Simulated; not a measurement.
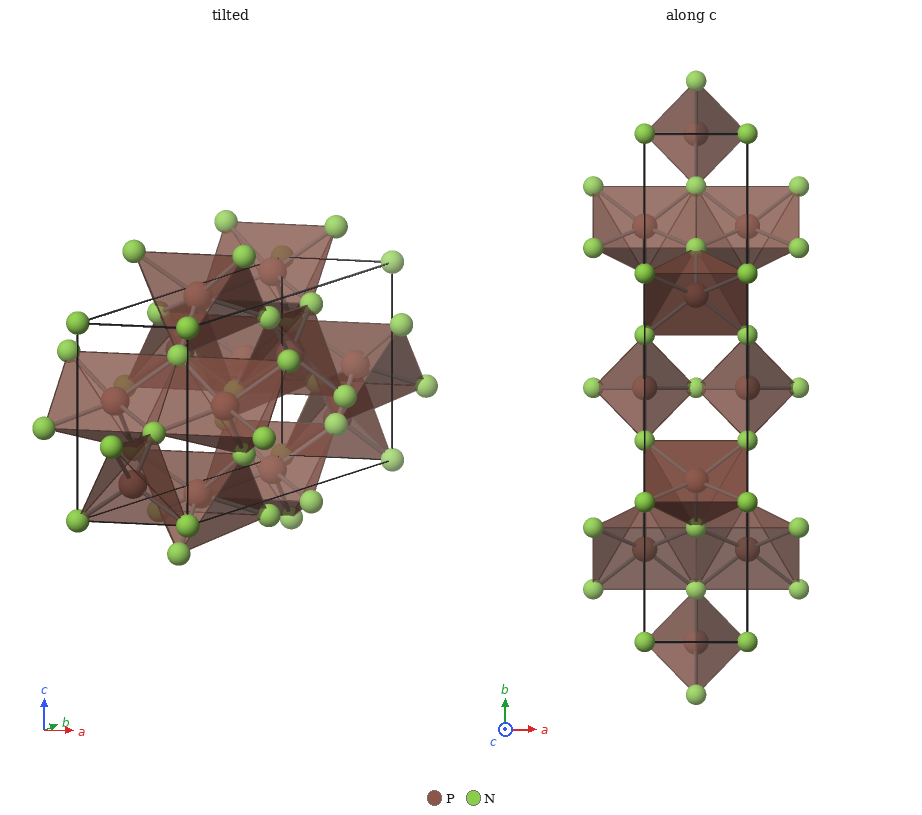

The figure gives a polyhedral picture of the atoms, viewed slightly off an axis and along the c axis. The conventional unit cell is outlined; an atom on or near a face, edge or corner is repeated at each equivalent position. Some neighbours outside the box are added.

P3N5, space group Imm2 (No. 44), a = 2.616 Å, b = 12.933 Å, c = 4.432 Å, α = 90.00°, β = 90.00°, γ = 90.00°. Its origin is a structure as deposited in the Crystallography Open Database. Earlier steps of the study may have refined or changed the cell and positions. It was the input of a calculation with the program.

This one geometry was computed with an electronic-structure code (DFT, plane waves, PAW) at four levels of theory: PBE, PBE0, r2SCAN and HSE06. It was relaxed beforehand with r2SCAN.

Which level gives the highest pressure at this volume, and what does that say about its equilibrium volume?

Answer. Highest: PBE (6.9 GPa), which points to the largest equilibrium volume. Lowest, with the smallest volume: PBE0 (-2.7 GPa) and HSE06 (-2.5 GPa). Levels within 0.5 GPa of each other can't be told apart.

How does the band gap change with the level of theory?

Answer. PBE: a gap of 2.72 eV, indirect; r2SCAN: a gap of 3.22 eV, indirect; HSE06: a gap of 4.13 eV, indirect; PBE0: a gap of 4.89 eV, indirect.

Collect the results in a table.

Answer.
| level | cutoff (eV) | k-mesh of the run's cell | gap (eV) | pressure (GPa) |
| --- | --- | --- | --- | --- |
| PBE | 420 | 12×12×12 | 2.72 | 6.9 |
| PBE0 | 420 | 6×6×6 | 4.89 | -2.7 |
| r2SCAN | 500 | 12×12×12 | 3.22 | 0.0 |
| HSE06 | 420 | 6×6×6 | 4.13 | -2.5 |

Gaps are taken on the k-mesh, the band path or extra points of each run.

Wall times with 8 atoms in the input: PBE band structure, 23 s on 2 threads; r2SCAN single point, 44 s on 2 threads; HSE06 single point, 4 min on one NVIDIA H100 GPU, with 2 threads; PBE0 single point, 4.4 min on one NVIDIA H100 GPU, with 2 threads. They ran on 2 threads of AMD EPYC 7R13 (Zen 3), plus one NVIDIA H100 GPU for 2 of the runs. The times give a sense of scale, and aren't a controlled comparison. The hosts were shared, and the program was a development build.
